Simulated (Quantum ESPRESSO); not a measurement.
# Energy of GaS along an even scaling of the cell

System: GaS (P6₃/mmc, 8 atoms in the cell).
Method: Kohn-Sham DFT of a periodic cell, PBE, SSSP 1.3 efficiency PBE, no spin polarisation (Quantum ESPRESSO 7.5).

The 7 runs differ only in the geometry, by an even scaling of the cell at fixed fractional positions. The structure derives from an entry of the Crystallography Open Database.

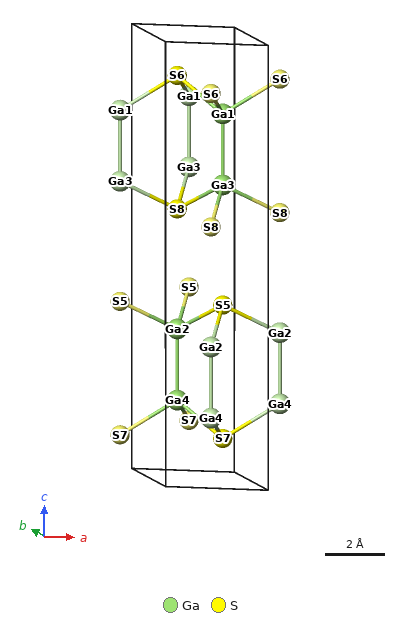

Figure 1. The structure of run 4 (ball-and-stick view of the cell of the calculation, seen slightly off an axis; neighbours outside the cell are drawn fainter; atoms are numbered from 1 in the order of the input).

## Input of run 4
```
&CONTROL
  calculation = 'scf'
  prefix = 'pwscf'
  outdir = './tmp'
  pseudo_dir = './pseudo'
  tprnfor = .true.
  tstress = .true.
  disk_io = 'nowf'
/
&SYSTEM
  ibrav = 0
  nat = 8
  ntyp = 2
  ecutwfc = 70
  ecutrho = 560
  nbnd = 50
  occupations = 'smearing'
  smearing = 'fd'
  degauss = 0.00367493
/
&ELECTRONS
  conv_thr = 1.6d-09
  electron_maxstep = 120
  mixing_beta = 0.5
/
ATOMIC_SPECIES
Ga    69.7230 Ga.pbe-dn-kjpaw_psl.1.0.0.UPF
S     32.0600 s_pbe_v1.4.uspp.F.UPF
CELL_PARAMETERS angstrom
   3.5850000000    0.0000000000    0.0000000000
  -1.7925000000    3.1047010726    0.0000000000
   0.0000000000    0.0000000000   15.5000000000
ATOMIC_POSITIONS crystal
Ga     0.6666666667    0.3333333333    0.8300000000
Ga     0.3333333333    0.6666666667    0.3300000000
Ga     0.6666666667    0.3333333333    0.6700000000
Ga     0.3333333333    0.6666666667    0.1700000000
S      0.6666666667    0.3333333333    0.4000000000
S      0.3333333333    0.6666666667    0.9000000000
S      0.6666666667    0.3333333333    0.1000000000
S      0.3333333333    0.6666666667    0.6000000000
K_POINTS automatic
9 9 2 0 0 0
```

Command:
```bash
OMP_NUM_THREADS=1 mpirun -n 2 pw.x -nk 2 -in pw.in > pw.out
```

Run 3 differs from it as follows:
```diff
-   3.5850000000    0.0000000000    0.0000000000
-  -1.7925000000    3.1047010726    0.0000000000
-   0.0000000000    0.0000000000   15.5000000000
+   3.5609388723    0.0000000000    0.0000000000
+  -1.7804694362    3.0838635248    0.0000000000
+   0.0000000000    0.0000000000   15.3959700199
```

## Results, with one run withheld

| run | volume per atom (Å³) | free energy per atom, from the lowest run given (meV) | pressure (GPa) | gap on the mesh (eV) |
| --- | --- | --- | --- | --- |
| 1 | 20.271 | 41.89 | 7.20 | 1.51 |
| 2 | 20.702 | 24.70 | 5.29 | 1.54 |
| 3 | 21.134 | ? | ? | ? |
| 4 | 21.565 | 4.46 | 2.05 | 1.59 |
| 5 | 21.996 | 0.46 | 0.67 | 1.54 |
| 6 | 22.428 | 0.00 | −0.56 | 1.43 |
| 7 | 22.859 | 2.71 | −1.68 | 1.34 |

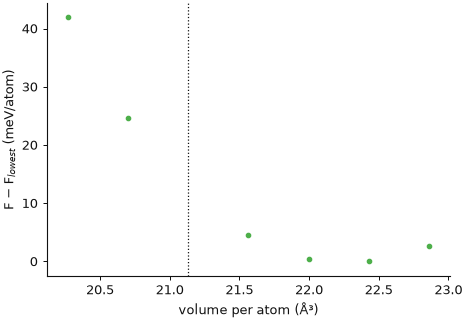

Figure 2. Free energy per atom of the runs given; the dotted line marks run 3.

What should run 3 give?

A cubic polynomial in V^(−2/3) (the Birch–Murnaghan form), fitted to the 6 runs given, misses them by under 0.01 meV per atom. With x = V^(−2/3) − 0.12892 Å⁻², it reads F = 3.948 + 3229.7 x + 6.2948e+05 x² + 1.3271e+06 x³ (meV per atom). At run 3 it gives 12.37 meV per atom, and the run itself gives 12.39. The slope of the fit gives a pressure −dF/dV of 3.73 GPa there, and the run prints 3.59 GPa. The two needn't agree exactly: the fit is approximate, and the printed stress carries an error of its own. The fit has its minimum at 22.270 Å³ per atom, where V d²F/dV² gives 63.2 GPa. Cell shape and fractional positions are held, so this is the stiffness under even scaling; the relaxed bulk modulus wasn't computed and can be far lower in a crystal of layers, chains or molecules like this one. The gap on the mesh lies between 1.34 eV (run 7) and 1.59 eV (run 4); run 3 has 1.57 eV. These are gaps of this functional on this mesh, which can miss the band edges; they aren't the measured gap.

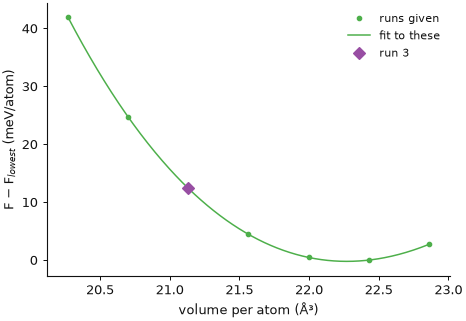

Figure 3. The fit and the withheld run.

## Some lines of the output (run 3)
```
[...]
     total energy              =   -1208.45314002 Ry
     total energy              =   -1208.46850227 Ry
     total energy              =   -1208.47036131 Ry
     total energy              =   -1208.47080571 Ry
     total energy              =   -1208.47089677 Ry
     total energy              =   -1208.47090035 Ry
     total energy              =   -1208.47090092 Ry
     total energy              =   -1208.47090091 Ry
     total energy              =   -1208.47090096 Ry
     the Fermi energy is     7.3873 ev
!    total energy              =   -1208.47090096 Ry
     The total energy is F=E-TS. E is the sum of the following terms:
     Computing stress (Cartesian axis) and pressure
          total   stress  (Ry/bohr**3)                   (kbar)     P=       35.85
```

Time and hardware: 7 timed runs behind this (PBE single point; inputs of 8 atoms) took 5.5 to 7.3 min of wall time each (median 6.8 min), on 2 MPI ranks of Arm Neoverse V1. The hosts were shared with other jobs, which can slow a run.
